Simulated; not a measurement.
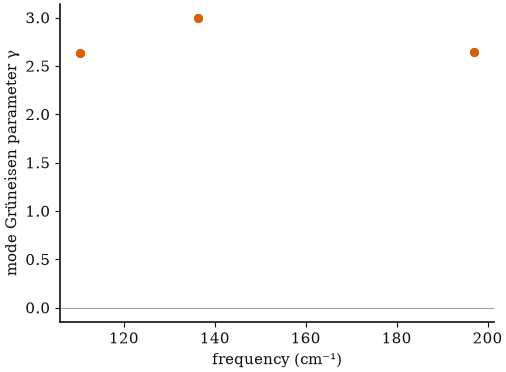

The figure shows the mode Grüneisen parameters against frequency for ZnPt₃, space group Pm-3m (No. 221).

The given structure:
```yaml
crystal:
  lattice:
    - [3.87727, 0.00000, 0.00000]
    - [0.00000, 3.87727, 0.00000]
    - [0.00000, 0.00000, 3.87727]
  atoms:
    - { symbol: Zn, position: [0.00000, 0.00000, 0.00000] }
    - { symbol: Pt, position: [0.00000, 0.50000, 0.50000] }
    - { symbol: Pt, position: [0.50000, 0.00000, 0.50000] }
    - { symbol: Pt, position: [0.50000, 0.50000, 0.00000] }
```

How it was computed, with an electronic-structure code: mode Grüneisen parameters, minus d ln(frequency) over d ln(volume), from cells at 0.98 and 1.02 times the rest volume with shape and atoms relaxed, modes matched by rank; plane waves with PAW datasets, Γ-centred k mesh. Level: PBEsol, no spin polarisation.

- wave cutoff: 420 eV
- k mesh: 12×12×12
- occupations: Fermi–Dirac
- smearing width: 0.15 eV
- phonon method: linear response
- q mesh: 1×1×1

### What range do the mode Grüneisen parameters cover, and does any mode soften under pressure?

They run from 2.63 to 2.99; none is negative, so every mode shown stiffens under compression.

Limits of the calculation: metal sensitive to the k mesh.

The computed values:

```
     at  frequency (cm⁻¹)     γ
(0 0 0)             110.3  2.63
(0 0 0)             110.3  2.63
(0 0 0)             110.3  2.63
(0 0 0)             136.2  2.99
(0 0 0)             136.2  2.99
(0 0 0)             136.2  2.99
(0 0 0)             197.1  2.64
(0 0 0)             197.1  2.64
(0 0 0)             197.1  2.64
```

Wall-clock times: PBEsol single point (2 runs, 4 atoms), 12 s each; PBEsol cell relaxation (4 atoms), 77 s; PBEsol phonon run (3 runs), 9.9 to 14 min each. They ran on one thread of Arm Neoverse N1 or Arm Neoverse V1. Launch command: `dft run input.yaml --threads 1 --pin off --max-ram 3072MiB --backend cpu --events-out ev --progress --plain --runs-dir out`. The times give a sense of scale, and aren't a controlled comparison. The hosts were shared, so the times are rough. The program was a development build.
